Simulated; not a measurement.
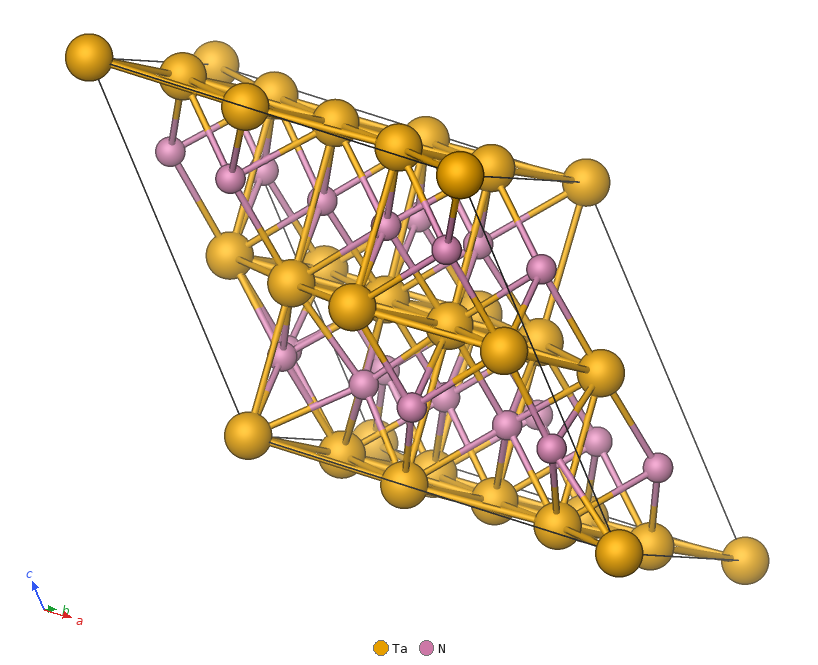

View from a general direction, drawn as a ball-and-stick model. The edges of the simulation cell are marked.

Characterise what is shown.

Formula: Ta$_{16}$N$_{17}$. In the cell are 16 Ta, 17 N, which makes 1 formula unit. The N atoms are each bonded to six Ta in a distorted trigonal prismatic arrangement. The bonds build a three-dimensional framework.

The cell started as a structure as deposited in the Crystallography Open Database, repeated into a supercell with a point defect put in. The atoms were relaxed in a fixed cell with the program, DFT PBEsol, scalar-relativistic, plane waves, PAW.

The PBEsol relaxation behind this took 19 min of wall time on 4 threads of Intel Xeon Platinum 8559C (Emerald Rapids). Shared host; development build.
